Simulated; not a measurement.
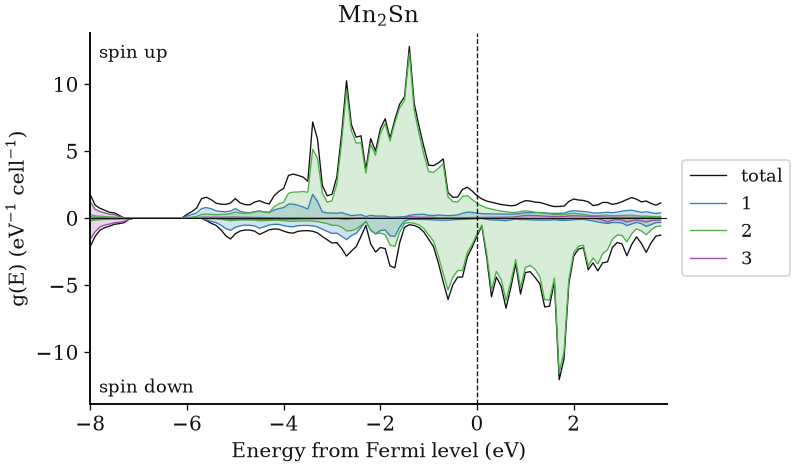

Density of states. Energies are counted from the Fermi level. The partial curves are projected on Löwdin-orthogonalised atomic shells. Spin-down states are drawn negative.

Calculation on Mn₂Sn, space group P6_3/mmc, 6 atoms in the cell.

Method: DFT PBE, scalar-relativistic, plane waves, PAW, spin-polarised, 12×12×8 k mesh, 420 eV cutoff, Gaussian smearing of 0.1 eV.

### Assign each number in the legend. The candidates: Mn 3d, Sn 5p, Sn 5s.

1 is Sn 5p; 2 is Mn 3d; 3 is Sn 5s.

### What is the density of states at the Fermi level?

It is a metal. The density of states at the Fermi level isn't well fixed here: it changes fast, and within 0.3 eV it runs from 2 to 7.1 per eV and cell.

A lower state was found for this cell.

Cost: the run behind this (6 atoms in its input, 2 SCF iterations) needed 3.8 min on one thread of Arm Neoverse V1, with a peak memory of 0.97 GiB. The host was shared, and the program was a development build.
